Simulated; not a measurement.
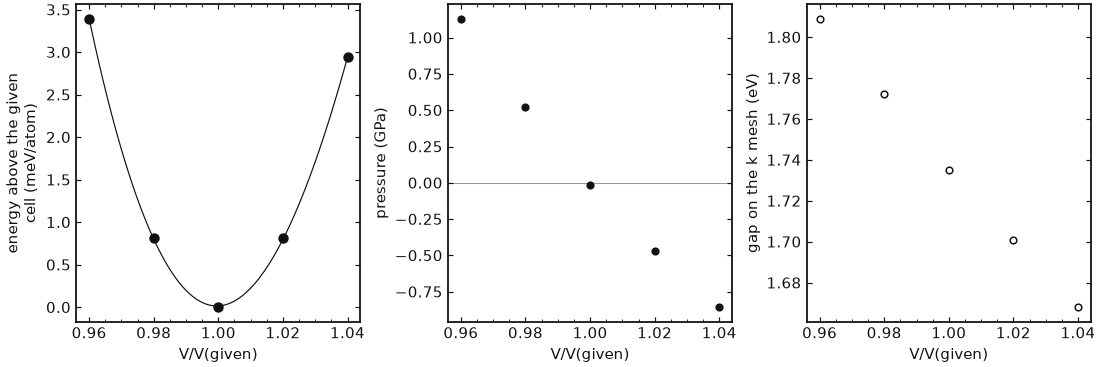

The plot gives the computed energy above the given cell, pressure and gap on the k mesh against V/V(given) for CsO, space group Immm (No. 71).

Starting cell:
```yaml
crystal:
  lattice:
    - [-2.13585, 3.18233, 3.71961]
    - [2.13585, -3.18233, 3.71961]
    - [2.13585, 3.18233, -3.71961]
  atoms:
    - { symbol: Cs, position: [0.25472, 0.25472, 0.00000] }
    - { symbol: Cs, position: [0.74528, 0.74528, 0.00000] }
    - { symbol: O, position: [0.61646, 0.00000, 0.61646] }
    - { symbol: O, position: [0.38354, 0.00000, 0.38354] }
```

Calculation: plane-wave density functional theory, PAW datasets, Gaussian smearing 0.05 eV: equation of state, the given cell scaled in volume with shape and atoms relaxed at each volume (as far as symmetry leaves them free); third-order Birch-Murnaghan fit. Level: PBEsol, no spin polarisation.

- PAW set: soft_2
- wave cutoff: 420 eV
- k mesh: 8×8×8
- symmetry use: detected

V(given) is 25.28 Å³/atom.

Question: How stiff is the solid, and where is its volume at rest?

Answer: A third-order Birch–Murnaghan fit gives V0 = 25.27 Å³/atom, B0 = 24.9 GPa and B′ = 6.1.

Question: Read off the course of the pressure.

Answer: It falls from 1.130 GPa at V/V(given) 0.96 to −0.857 GPa at 1.04, and changes sign near 1.00.

Question: What happens to the gap?

Answer: It stays open and runs from 1.809 eV at V/V(given) 0.96 to 1.668 eV at 1.04.

Wall times with 4 atoms in the input, where recorded: PBEsol single point, 25 s; PBEsol fixed-volume relaxation (4 runs), 24 to 28 s each. They ran on 4 threads (processor not recorded). This isn't a like-for-like benchmark. The program was a development build.
